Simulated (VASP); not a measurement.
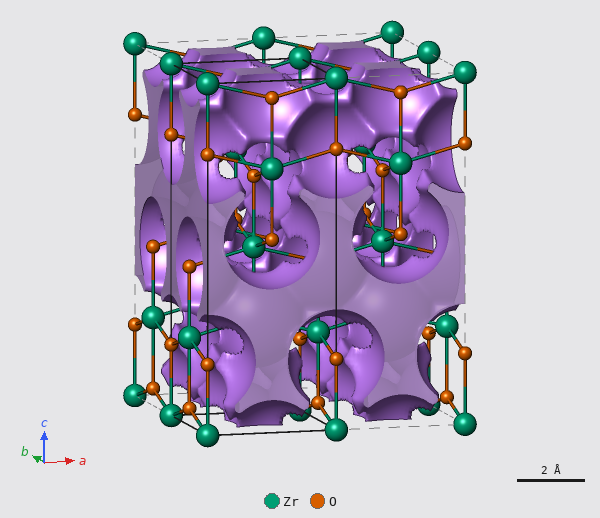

The purple surface encloses the points that the centre of a probe sphere of radius 0.25 Å can occupy in ZrO2 (I4_1/amd, No. 141), computed on a grid of about 0.11 Å (2×2×1 cells shown, view slightly off an axis; pale faces close the region where the box cuts it).

The atoms' radii are Shannon crystal radii (six-coordinate where tabulated): Zr 0.86 Å, O 1.26 Å.

Origin of the cell: a cell listed in the Materials Project, as set up for an electronic-structure calculation.

```
CELL_PARAMETERS angstrom
4.01520 0.00000 0.00000
0.00000 4.01520 0.00000
0.00000 0.00000 10.69177
ATOMIC_POSITIONS crystal
Zr 0.00000 0.50000 0.25000
Zr 0.00000 0.00000 0.00000
O 0.00000 0.50000 0.04839
O 0.00000 0.50000 0.45161
O 0.00000 0.00000 0.20161
O 0.50000 0.50000 0.29839
Zr 0.50000 0.00000 0.75000
Zr 0.50000 0.50000 0.50000
O 0.50000 0.00000 0.54839
O 0.50000 0.00000 0.95161
O 0.50000 0.50000 0.70161
O 0.00000 0.00000 0.79839
```

**Do these regions connect?**

Where they connect, they form a three-dimensional network.

**What share of the cell can the probe's centre reach?**

About 29 % of the volume (49 Å³ of 172.4 Å³).

**Give the largest included and the largest free sphere.**

The largest sphere that fits anywhere has a diameter of 1.81 Å; the largest that can travel through the crystal, about 1.7 Å.

**How does the connectivity change as the probe shrinks?**

Below a radius of about 0.86 Å the space forms one-dimensional channels along [010] and its symmetry equivalents, which do not meet. Below a radius of about 0.76 Å the space forms a three-dimensional network. These are grid estimates, good to about 0.05 Å.

Time and hardware: the PBE single point behind this (6 atoms in its input) took 4.6 min (wall time) on one MPI rank of Intel Xeon Platinum 8488C (Sapphire Rapids). Launch command: `mpirun -np 1 vasp_std > vasp.out`. The host was shared with other jobs, which can slow a run.
